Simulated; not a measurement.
Run report: C, geometry relaxation (part 2 of 2)

C (Fd-3m, 2 atoms in the cell); DFT PBEsol, scalar-relativistic, plane waves, PAW, no spin polarisation; cutoff 420 eV, 12×12×12 k-mesh, Gaussian smearing of 0.02 eV. The structure derives from an entry of the Crystallography Open Database.

Geometry of the input (Å; fractional positions):
```
0.0000  1.7834  1.7834
1.7834  0.0000  1.7834
1.7834  1.7834  0.0000
C  0.5000  0.5000  0.5000
C  0.7500  0.7500  0.7500
```

Output, continued:
```
SCF iter   1: F=—  HF=-493.335998 eV  |F-HF|=—  |Δ(HF+E_count)|=         —  Δρ=5.38e-5  dr2=2.77e-7  ethr=3.53e-9  ⟨swp⟩=1.0  Hψ=4062  notcnv=0
preconditioner: auto → none  [insulator: Δε(μ)=4.066 eV  Ē_g=19.739 eV  σ=0.020 eV  W_gap=1.00  n_scr=0 (ndim 8)  ℏωp=31.4 eV  f_vac=0.000  D(μ)=0.00/eV (n_scr^D=0)  ε∞_Penn≈3.5]
SCF iter   2: F=—  HF=-493.335999 eV  |F-HF|=—  |Δ(HF+E_count)|=   1.35e-7  Δρ=2.14e-5  dr2=4.58e-8  ethr=3.46e-9  ⟨swp⟩=1.5  Hψ=680  notcnv=0
iter 3 did not close the SCF: its close was put off for the readings that it lacked (scf_convergence_deferred on its scf_iter line)
SCF iter   3: F=-493.335999 eV  HF=-493.335999 eV  |F-HF|=1.11e-10  |Δ(HF+E_count)|=   1.45e-8  Δρ=1.49e-6  dr2=1.01e-10  ethr=5.73e-10  ⟨swp⟩=2.2  Hψ=867  notcnv=0
iter 4 did not close the SCF: its close was put off for the readings that it lacked (scf_convergence_deferred on its scf_iter line)
SCF iter   4: F=-493.335999 eV  HF=-493.335999 eV  |F-HF|=0.00e0  |Δ(HF+E_count)|=  1.19e-10  Δρ=8.75e-8  dr2=5.94e-13  ethr=1.27e-12  ⟨swp⟩=2.1  Hψ=863  notcnv=0
iter 5 did not close the SCF: its close was put off for the readings that it lacked (scf_convergence_deferred on its scf_iter line)
SCF iter   5: F=-493.335999 eV  HF=-493.335999 eV  |F-HF|=1.14e-13  |Δ(HF+E_count)|=    0.00e0  Δρ=7.46e-9  dr2=1.64e-15  ethr=1.00e-12  ⟨swp⟩=1.0  Hψ=576  notcnv=0
iter 6 did not close the SCF: its close was put off for the readings that it lacked (scf_convergence_deferred on its scf_iter line)
SCF iter   6: F=-493.335999 eV  HF=-493.335999 eV  |F-HF|=5.68e-14  |Δ(HF+E_count)|=  5.68e-14  Δρ=6.01e-10  dr2=2.08e-17  ethr=1.00e-12  ⟨swp⟩=1.0  Hψ=576  notcnv=0
SCF iter   7: F=-493.335999 eV  HF=-493.335999 eV  |F-HF|=1.14e-13  |Δ(HF+E_count)|=  5.68e-14  Δρ=1.51e-10  dr2=5.43e-19  ethr=1.00e-12  ⟨swp⟩=1.1  Hψ=1446  notcnv=0
SCF 5 converged in 7 iterations: F = -493.335999 eV  dr2 = 5.43e-19
relax step   5: F+E_penalty+E_count = -493.33599860 eV  Δ(F+E_penalty+E_count) = -1.531e-5 eV  max|allowed force component| = 2.174e-16 eV/Å  Δτ_max = 0.0000 Å  P = -0.000 GPa  Ω = 11.221 Å³  energy of the carried Pulay correction = +1.464e-5 eV  (7 SCF iters, accepted)
iter 1 solved again at ethr=2.04e-8 eV; its pass at ethr=3.10e-3 eV (dr2=1.64e-6 eV) is discarded
SCF iter   1: F=—  HF=-493.335999 eV  |F-HF|=—  |Δ(HF+E_count)|=         —  Δρ=4.90e-8  dr2=6.47e-14  ethr=2.04e-8  ⟨swp⟩=3.3  Hψ=5500  notcnv=0
eigensolver tolerance schedule: the retry pair's looser diagonalisation over-reported the residual by 25268896.37 of it (diagonalisation noise at an unbounded share of the residual, at the tolerance the schedule requests for it); recorded, not acted on — ethr = c·dr2/N_el stays at c = 1.0e-1
SCF iter   2: F=—  HF=-493.335999 eV  |F-HF|=—  |Δ(HF+E_count)|=   8.36e-7  Δρ=2.46e-8  dr2=1.66e-14  ethr=1.00e-12  ⟨swp⟩=2.5  Hψ=894  notcnv=0
iter 3 did not close the SCF: its close was put off for the readings that it lacked (scf_convergence_deferred on its scf_iter line)
SCF iter   3: F=-493.335999 eV  HF=-493.335999 eV  |F-HF|=5.68e-14  |Δ(HF+E_count)|=  5.68e-14  Δρ=1.66e-8  dr2=7.47e-15  ethr=1.00e-12  ⟨swp⟩=1.0  Hψ=576  notcnv=0
iter 4 did not close the SCF: its close was put off for the readings that it lacked (scf_convergence_deferred on its scf_iter line)
SCF iter   4: F=-493.335999 eV  HF=-493.335999 eV  |F-HF|=0.00e0  |Δ(HF+E_count)|=  5.68e-14  Δρ=9.46e-9  dr2=2.41e-15  ethr=1.00e-12  ⟨swp⟩=1.0  Hψ=576  notcnv=0
iter 5 did not close the SCF: its close was put off for the readings that it lacked (scf_convergence_deferred on its scf_iter line)
SCF iter   5: F=-493.335999 eV  HF=-493.335999 eV  |F-HF|=1.14e-13  |Δ(HF+E_count)|=    0.00e0  Δρ=7.73e-9  dr2=1.61e-15  ethr=1.00e-12  ⟨swp⟩=1.0  Hψ=576  notcnv=0
iter 6 did not close the SCF: its close was put off for the readings that it lacked (scf_convergence_deferred on its scf_iter line)
SCF iter   6: F=-493.335999 eV  HF=-493.335999 eV  |F-HF|=5.68e-14  |Δ(HF+E_count)|=  1.14e-13  Δρ=5.54e-9  dr2=8.29e-16  ethr=1.00e-12  ⟨swp⟩=1.0  Hψ=576  notcnv=0
SCF iter   7: F=-493.335999 eV  HF=-493.335999 eV  |F-HF|=1.14e-13  |Δ(HF+E_count)|=  1.14e-13  Δρ=1.76e-9  dr2=8.37e-17  ethr=1.00e-12  ⟨swp⟩=1.2  Hψ=1477  notcnv=0
SCF 6 converged in 7 iterations: F = -493.335999 eV  dr2 = 8.37e-17
relax step   6: F+E_penalty+E_count = -493.33599860 eV  Δ(F+E_penalty+E_count) = -5.684e-14 eV  max|allowed force component| = 2.405e-16 eV/Å  Δτ_max = 0.0000 Å  P = -0.001 GPa  Ω = 11.221 Å³  stress off target by 1.15e-3 GPa  SCF on the basis re-selected at this cell (its energy is not comparable with the rows above)  (7 SCF iters)
```

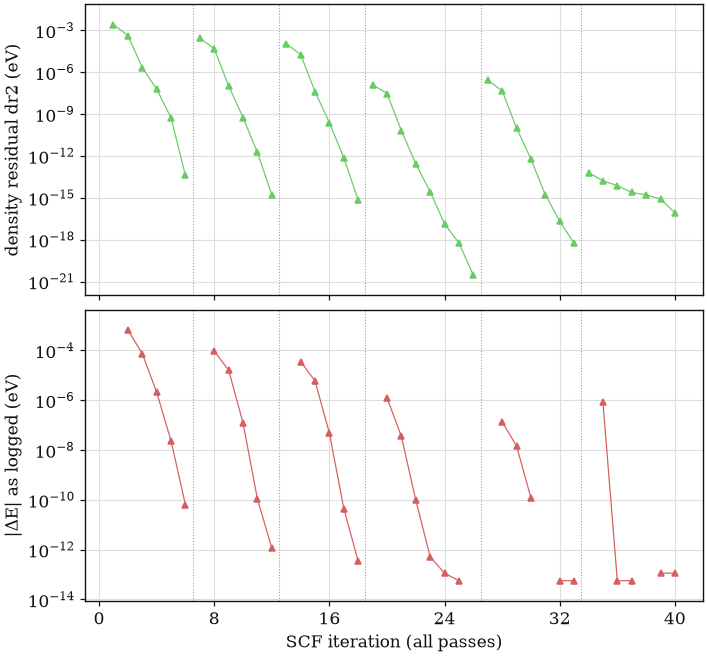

**Figure 1.** Convergence of the self-consistent field: density residual dr2 and size of the energy change against the SCF iteration. The dotted lines part the SCF passes of the relaxation: geometry steps, rejected trials and re-solves on a re-selected basis. The 6 passes take 6 to 8 iterations each, 40 in all.

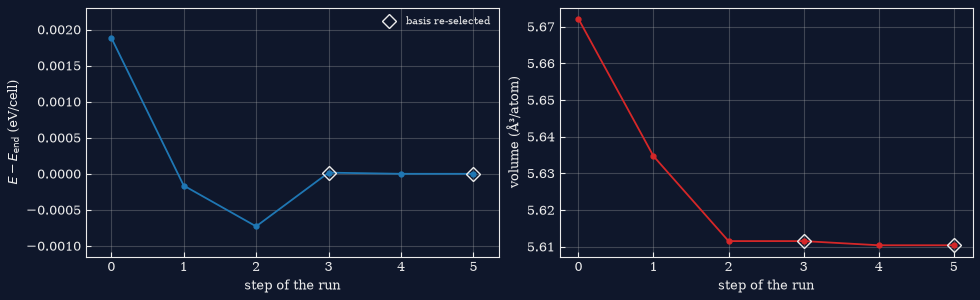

**Figure 2.** Progress of the relaxation, step by step (the first geometry is step 0 here and step 1 in the log). The atoms keep their places relative to the cell (all moves are under 0.005 Å). Cell: a = b = c 3.567 → 3.554 Å (−0.4 %). Volume −1.1 %. Among the contacts that change: C1–C2 1.544 → 1.539 Å. The space group stays Fd-3m (No. 227). The energy falls by 1.9 meV per cell of the calculation in 3 geometry steps. All forces vanish by symmetry, so only the cell relaxes. The pressure goes from −4.82 to 0.00 GPa. 1 further SCF at an unchanged geometry re-selected the plane-wave basis for the new cell. The energy change given includes the shifts at the re-selections in mid-walk, which come without any move. A last SCF at the same geometry on a re-selected plane-wave basis shifts the energy by next to nothing (0.0 meV per cell of the calculation). (Atoms are counted from 1 in the order of the input.)

```
basis re-selected at this cell: Δ(F+E_penalty+E_count) = -5.684e-14 eV, ΔP = -0.001 GPa vs the last step (what re-selecting the basis moved, of the pressure what is left beyond the Pulay correction that the steps carried, after the strain that the cell walked since its last selection, with what the two solves' SCF thresholds leave and, on support functions, any second-order correction that the steps lacked; it is no measure of the basis error at this ecutwfc). This SCF's stress stands 1.15e-3 GPa from its target on what of the cell is left free (relax.cell.stress_tol is 5.00e-2 GPa) and its largest allowed force component is 2.41e-16 eV/Å (relax.f_tol is 5.00e-3 eV/Å): within both
SCF converged after 7 iterations
Free energy (F): -493.335999 eV
Harris-Foulkes:  -493.335999 eV  (|F-HF|=1.14e-13)
Internal energy: -493.335999 eV  (E = F + TS)
E sigma→0 (E₀):  -493.335999 eV
Fermi energy:    15.519839 eV
--- Per-component energies (eV) ---
  E_band       = 35.319679
  E_kinetic    = 184.674628
  E_local      = -120.850139  (includes V_loc(G=0)·N_el)
  E_nonlocal   = 53.511033
  E_hartree    = 26.158140
  E_xc         = -96.918681
  E_vxc        = -120.694063  (∫ρ·V_xc dr)
  E_paw        = -190.725754  (= ΣΔE_a)
  E_vpaw       = -13.638077  (= ΣTr[D̂ρ^β])
  E_aug_tail   = 0.000017  (compensation charges beyond the density's cutoff)
  E_ewald      = -349.227444
  E_core_change = 0.042201  (= ΣΔE_core)
  E_smearing   = -0.000000  (= −TS)
  E_closure    = -0.000000  (closes the sum)
  Σ components = -493.335999   (vs F -493.335999, Δ=0.00e0)
--- Forces (eV/Å), atoms counted from 1 ---
  atom   1  C     -0.00000000    -0.00000000    -0.00000000
  atom   2  C      0.00000000     0.00000000     0.00000000
  max |Σ_I F_I| component: 3.47e-17 eV/Å
--- Stress (GPa, compression-positive) ---
       -0.001155       0.000000       0.000000
        0.000000      -0.001155      -0.000000
        0.000000      -0.000000      -0.001155
  P = ⅓ Tr σ = -0.0012 GPa (-0.012 kbar)
--- Band table (eV; the first three rows and the last of 72) ---
  k-point 0: bands = ["-8.1814", "13.4869", "13.4869", "13.4869", "19.0573", "19.0573", "19.0573", "27.0474"]
  k-point 1: bands = ["-7.9872", "12.2402", "13.1570", "13.1570", "19.4883", "19.4883", "19.7893", "27.1954"]
  k-point 2: bands = ["-7.4069", "9.6789", "12.4437", "12.4437", "20.4196", "20.4196", "20.9061", "27.6172"]
  k-point 71: bands = ["1.4689", "1.4689", "4.9758", "4.9758", "23.9949", "23.9949", "25.9136", "25.9136"]
--- Relaxed structure (4 steps of the walk, 4 accepted, 2 SCFs on fresh bases) ---
  F+E_penalty+E_count = -493.33599860 eV   max|allowed force component| = 2.405e-16 eV/Å   (the final SCF, on the basis selected at the relaxed cell)
  cell:  # Å, volume = 11.2208 Å³
    - [1.2419969330183003e-34, 1.7769046139605755, 1.7769046139605755]
    - [1.7769046139605755, 6.84690616920345e-34, 1.7769046139605755]
    - [1.7769046139605755, 1.7769046139605755, 2.9935310693261594e-34]
  atoms:
    - { symbol: C, position: [0.5, 0.5, 0.5] }
    - { symbol: C, position: [0.75, 0.75, 0.75] }
```

Trajectory as extended XYZ (Å, eV, eV/Å), 6 frames, from step=1 to step=6:
```
2
Lattice="0.0000 1.7834 1.7834 1.7834 0.0000 1.7834 1.7834 1.7834 0.0000" Properties=species:S:1:pos:R:3:forces:R:3 step=1 energy=-493.33411 pressure_GPa=-4.82
C     1.7834    1.7834    1.7834    0.0000   0.0000   0.0000
C     2.6751    2.6751    2.6751    0.0000   0.0000   0.0000
2
Lattice="0.0000 1.7795 1.7795 1.7795 0.0000 1.7795 1.7795 1.7795 0.0000" Properties=species:S:1:pos:R:3:forces:R:3 step=2 energy=-493.33616 pressure_GPa=-1.85
C     1.7795    1.7795    1.7795    0.0000   0.0000   0.0000
C     2.6692    2.6692    2.6692    0.0000   0.0000   0.0000
2
Lattice="0.0000 1.7770 1.7770 1.7770 0.0000 1.7770 1.7770 1.7770 0.0000" Properties=species:S:1:pos:R:3:forces:R:3 step=3 energy=-493.33673 pressure_GPa=0.02
C     1.7770    1.7770    1.7770    0.0000   0.0000   0.0000
C     2.6655    2.6655    2.6655    0.0000   0.0000   0.0000
2
Lattice="0.0000 1.7770 1.7770 1.7770 0.0000 1.7770 1.7770 1.7770 0.0000" Properties=species:S:1:pos:R:3:forces:R:3 step=4 energy=-493.33598 pressure_GPa=-0.09
C     1.7770    1.7770    1.7770    0.0000   0.0000   0.0000
C     2.6655    2.6655    2.6655    0.0000   0.0000   0.0000
2
Lattice="0.0000 1.7769 1.7769 1.7769 0.0000 1.7769 1.7769 1.7769 0.0000" Properties=species:S:1:pos:R:3:forces:R:3 step=5 energy=-493.33600 pressure_GPa=-0.00
C     1.7769    1.7769    1.7769    0.0000   0.0000   0.0000
C     2.6654    2.6654    2.6654    0.0000   0.0000   0.0000
2
Lattice="0.0000 1.7769 1.7769 1.7769 0.0000 1.7769 1.7769 1.7769 0.0000" Properties=species:S:1:pos:R:3:forces:R:3 step=6 energy=-493.33600 pressure_GPa=-0.00
C     1.7769    1.7769    1.7769    0.0000   0.0000   0.0000
C     2.6654    2.6654    2.6654    0.0000   0.0000   0.0000
```

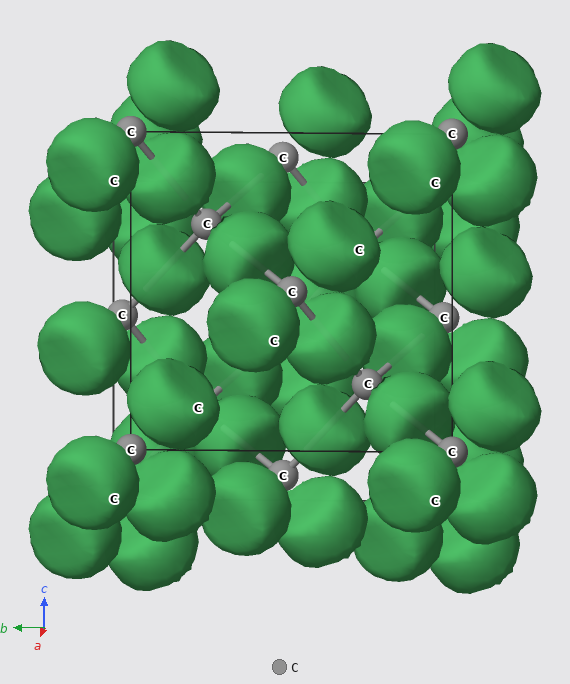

**Figure 3.** Isosurface of the electron localisation function at 0.7 (green), seen at an oblique angle. Only the valence region is drawn (cores and ρ < 0.01 e/Å³ removed). Sticks mark near contacts. The outline is the cell set on symmetry axes. The plotted fields are those of the smooth pseudo-waves, so they aren't physical inside the PAW spheres.

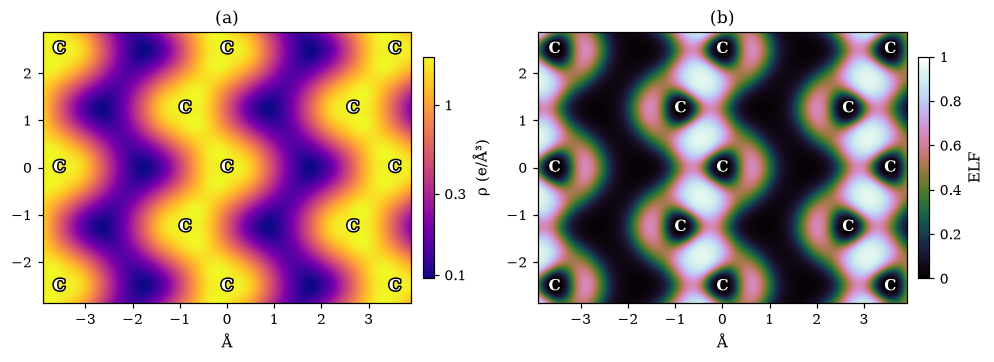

**Figure 4.** (a) valence electron density; (b) ELF on the (110) plane of the conventional cell. The section cuts through C sites. Away from the nuclei the density in this plane falls to 0.1 e/Å³ at its lowest.

Summary:

| quantity | value |
| --- | --- |
| outcome | converged |
| space group (tolerance 0.01 Å) | Fd-3m (227) |
| electrons treated | 8 |
| free energy | −493.3360 eV |
| Fermi energy | 15.520 eV |
| gap on the k-point mesh | 4.07 eV |
| pressure | 0.00 GPa |
| final volume | 11.22 Å³ |
| largest force (length of the vector) at the end | under 0.001 eV/Å |
| final cell | a = 2.513 Å, b = 2.513 Å, c = 2.513 Å, α = 60.00°, β = 60.00°, γ = 60.00° |
| wall time | 1.6 s (CPU time 5 s) |
| peak memory | 0.26 GiB |
